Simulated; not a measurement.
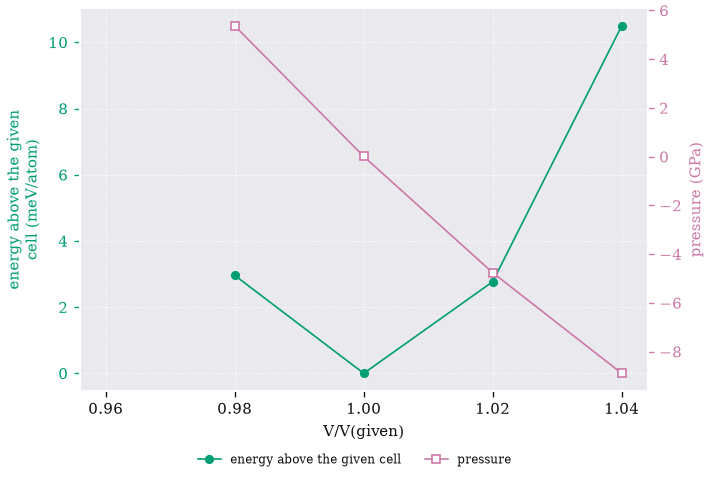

The picture above shows the energy above the given cell and pressure against V/V(given) for Co₂N, space group Pnnm (No. 58).

Structure:
```cif
data_structure
_symmetry_space_group_name_H-M 'P 1'
_symmetry_Int_Tables_number 1
_cell_length_a 4.1984
_cell_length_b 4.5800
_cell_length_c 2.8285
_cell_angle_alpha 90.000
_cell_angle_beta 90.000
_cell_angle_gamma 90.000
_cell_volume 54.39
loop_
_atom_site_label
_atom_site_type_symbol
_atom_site_fract_x
_atom_site_fract_y
_atom_site_fract_z
_atom_site_occupancy
Co1 Co 0.73730 0.67151 0.00000 1
Co2 Co 0.23730 0.82849 0.50000 1
Co3 Co 0.26270 0.32849 0.00000 1
Co4 Co 0.76270 0.17151 0.50000 1
N1 N 0.00000 0.00000 0.00000 1
N2 N 0.50000 0.50000 0.50000 1
```

Method: plane-wave density functional theory, PAW datasets, Gaussian smearing 0.05 eV: equation of state, the given zero-pressure cell scaled in volume with shape and atoms relaxed (as far as symmetry leaves them free). Level: BLYP with D3(BJ), collinear spin. The state reached is without moments.

- exact exchange fraction: 0
- fraction rule: fixed
- exchange screening: 0 1/Å
- wave cutoff: 420 eV
- k mesh: 6×6×8

V(given) is 9.06 Å³/atom.

The point at V/V(given) 0.96 is left out of the plot. What does the calculation give there?

```
V/V(given)  energy above the given cell (meV/atom)  pressure (GPa)
      0.96                                   12.39           11.44
```

Note: in some of the runs the starting moments died away.

Time and hardware: 5 of the runs behind this (inputs of 6 atoms) needed 10 to 18 s of wall time each (median 17 s), on 4 threads of Intel Xeon 6975P-C (Granite Rapids). Launch command: `dft run input.yaml --threads 4 --pin off --max-ram 8192MiB --backend cpu --events-out ev --progress --plain --runs-dir out`. The hosts were shared with other jobs. The program was a development build.
